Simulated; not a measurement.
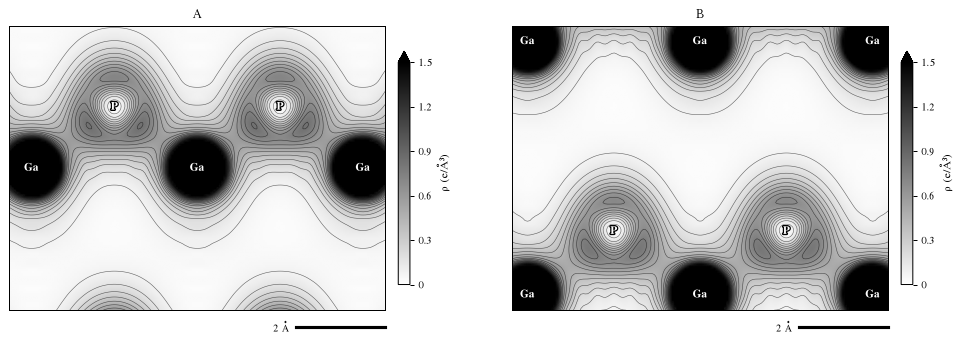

AlGaP2. The valence pseudo-density of two cells that differ in size, on the (100) plane of each (indices in the axes of the calculation cell), at one length scale and on one colour scale; one has 18.8 and the other 21.2 Å³ an atom.

All numbers below come from an electronic-structure code, DFT PBE, scalar-relativistic, plane waves, PAW.

The larger cell:

```yaml
crystal:
  lattice:
    - [3.86549, 0.00000, 0.00000]
    - [0.00000, 3.86549, 0.00000]
    - [0.00000, 0.00000, 5.67383]
  atoms:
    - { symbol: Al, position: [0.50000, 0.50000, 0.50000] }
    - { symbol: Ga, position: [0.00000, 0.00000, 0.00000] }
    - { symbol: P, position: [0.00000, 0.50000, 0.25039] }
    - { symbol: P, position: [0.50000, 0.00000, 0.74961] }
```

The smaller cell: a = 3.711 Å, b = 3.711 Å, c = 5.456 Å, α = 90.00°, β = 90.00°, γ = 90.00°.

Which is the denser cell? Describe the effect of the change.

Panel A is the smaller cell, by 11 % in volume. From the larger cell to the smaller, Ga–P goes from 2.40 to 2.30 Å, and the density at its midpoint from 0.51 to 0.59 e/Å³; the pressure goes from −1.2 to 11 GPa; the Kohn–Sham gap goes from 1.5 eV to 1.3 eV.

Timing: of two timed runs behind this (PBE single point; inputs of 4 atoms), the shorter took 19 s of wall time and the longer 23 s, on one thread of Intel Xeon at 2.5 GHz (Skylake/Cascade Lake). Launch command: `dft run input.yaml --threads 1 --pin off --max-ram 2560MiB --backend cpu --events-out ev --progress --plain --runs-dir out`. The hosts were shared, and the program was a development build.
